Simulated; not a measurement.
System: Si, space group I4/mmm (No. 139).

The given structure:
```yaml
crystal:
  lattice:
    - [-3.32544, 3.32544, 1.92239]
    - [3.32544, -3.32544, 1.92239]
    - [3.32544, 3.32544, -1.92239]
  atoms:
    - { symbol: Si, position: [0.82120, 0.17880, 0.00000] }
    - { symbol: Si, position: [0.17880, 0.82120, 0.00000] }
    - { symbol: Si, position: [0.82120, 0.82120, 0.64240] }
    - { symbol: Si, position: [0.17880, 0.17880, 0.35760] }
```

Calculation: plane-wave DFT, no spin polarisation; energies at scaled volumes of the given cell, shape and fractions fixed, counted from the fit's minimum, third-order Birch-Murnaghan fit. Level: r2SCAN.

- k mesh: 8×8×8
- occupations: Fermi–Dirac
- smearing width: 0.05 eV
- potentials: built-in PAW
- wave cutoff: 500 eV
- density cutoff: 2000 eV

What does the calculation give for the energy and pressure against volume? The volume takes the values 19.98, 20.41, 20.83, 21.26, 21.68, 22.11, 22.53 Å³/atom.

A third-order Birch–Murnaghan fit gives V0 = 21.28 Å³/atom, B0 = 89.4 GPa and B′ = 4.2. The energy is 24.59 meV/atom at volume 19.98 Å³/atom and 18.66 meV/atom at 22.53 Å³/atom; the lowest computed point is at volume 21.26 Å³/atom (0.00 meV/atom). The pressure falls from 6.41 GPa at volume 19.98 Å³/atom to −4.53 GPa at 22.53 Å³/atom, and changes sign near 21.28 Å³/atom.

| volume (Å³/atom) | energy (meV/atom) | pressure (GPa) |
| --- | --- | --- |
| 19.98 | 24.59 | 6.41 |
| 20.41 | 10.72 | 4.08 |
| 20.83 | 2.71 | 1.98 |
| 21.26 | 0.00 | 0.09 |
| 21.68 | 2.07 | −1.62 |
| 22.11 | 8.43 | −3.15 |
| 22.53 | 18.66 | −4.53 |

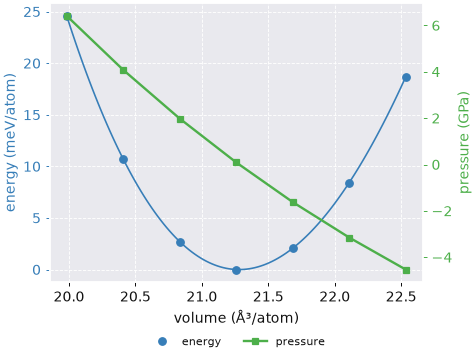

Note: the atomic fractions, and in a volume scan the shape, are frozen while scaling, which makes layered, chain and framework solids too stiff.

Timing: a run of the r2SCAN equation of state behind this (4 atoms in its input) needed 72 s of wall time on 2 threads of Arm Neoverse N1. The host was shared, and the program was a development build.
